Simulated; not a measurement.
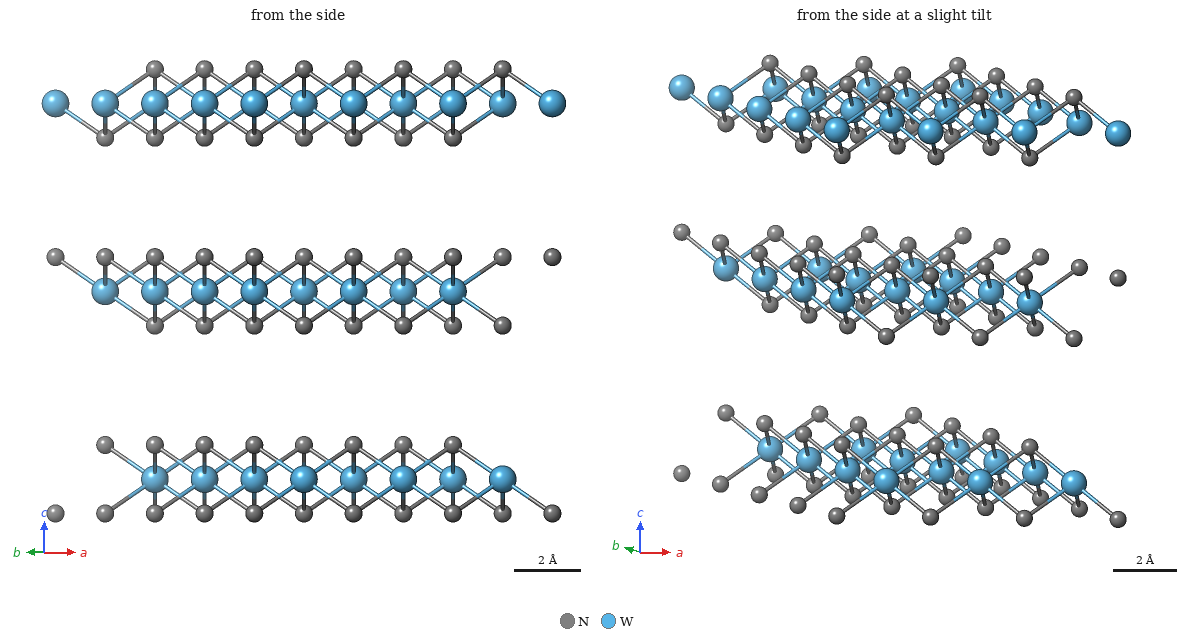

A ball-and-stick picture of a periodic slab, seen from the side and from the side at a slight tilt. The surface normal points up in side views; the vacuum is left out. 3×4 cells are drawn in the plane, with atoms at the edges repeated.

The cell holds 3 W, 6 N. The slab was cut from bulk WN2 (R-3m).

With which atoms do the two faces end?

The top face ends in N, the bottom face in N. The two faces are alike.

How thick is it?

About 13 Å from the lowest to the highest atom.

Go down through the slab and list the planes.

Nine planes: N / W / N / N / W / N / N / W / N.

What facet is shown?

(0 0 1).

Setup: DFT PBE, scalar-relativistic, plane waves, PAW; a plane-wave cutoff of 420 eV, k-mesh 12×12×1, Gaussian smearing of 0.05 eV, no spin polarisation.

Place the band edges on the vacuum scale of the top face.

The valence edge lies 7.02 eV below it (ionisation potential) and the conduction edge 6.66 eV (electron affinity). These are Kohn-Sham band edges, only estimates of the true removal and addition energies, and on cut faces they can belong to dangling-bond states in place of the bulk bands.

The cell started as a structure as deposited in the Crystallography Open Database, from which, or from its relaxed cell, a slab was cut. The atoms were relaxed in a fixed cell with the program, DFT PBE, scalar-relativistic, plane waves, PAW.

Time and hardware: the PBE relaxation behind this (9 atoms in its input) needed 19 s on one thread of Intel Xeon 6975P-C (Granite Rapids), with a peak memory of 0.53 GiB. The command was `dft run input.yaml --threads 1 --pin off --max-ram 2560MiB --backend cpu --events-out ev --progress --plain --runs-dir out`. The host was shared, so the time is rough. The program was a development build.
